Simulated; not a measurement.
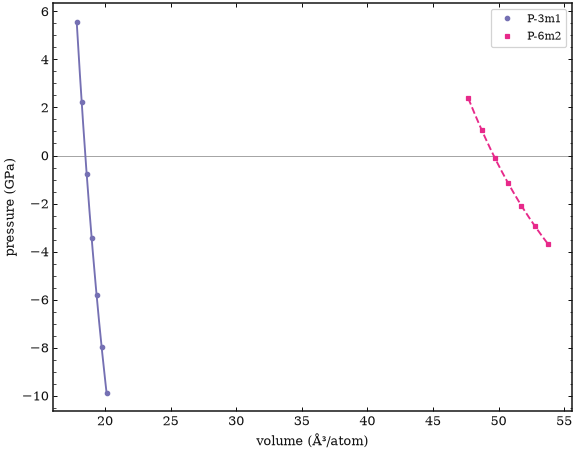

Method: all-electron LAPW DFT, no spin polarisation; energies at scaled volumes of the given cell, shape and fractions fixed, counted from the fit's minimum, third-order Birch-Murnaghan fit. Level: PBEsol.

```json
{"setting": "occupations", "value": "Fermi–Dirac"}
{"setting": "smearing width", "value": "0.05 eV"}
{"setting": "potentials", "value": "all electron LAPW, scalar relativistic"}
```

Pressure against volume, with one curve for each structure, for MoS₂.

Settings that differ: P-3m1: k mesh 9×9×4; P-6m2: k mesh 10×10×2.

The fitted equilibrium volumes, smallest first, are P-3m1 18.501, P-6m2 49.631 Å³/atom. The fitted bulk moduli, smallest first, are P-6m2 54.8, P-3m1 141.8 GPa. For P-3m1, the pressure falls from 5.57 GPa at volume 17.84 Å³/atom to −9.88 GPa at 20.12 Å³/atom, and changes sign near 18.51 Å³/atom. For P-6m2, the pressure falls from 2.39 GPa at volume 47.69 Å³/atom to −3.69 GPa at 53.78 Å³/atom, and changes sign near 49.6 Å³/atom.

Note: the atomic fractions, and in a volume scan the shape, are frozen while scaling, which makes layered, chain and framework solids too stiff.

Of two timed runs behind this (PBEsol equation of state; inputs of 3 atoms), the shorter took 69 s of wall time and the longer 3.3 min, on 2 threads of Arm Neoverse V1 or Arm Neoverse V2. The hosts were shared, and the program was a development build.
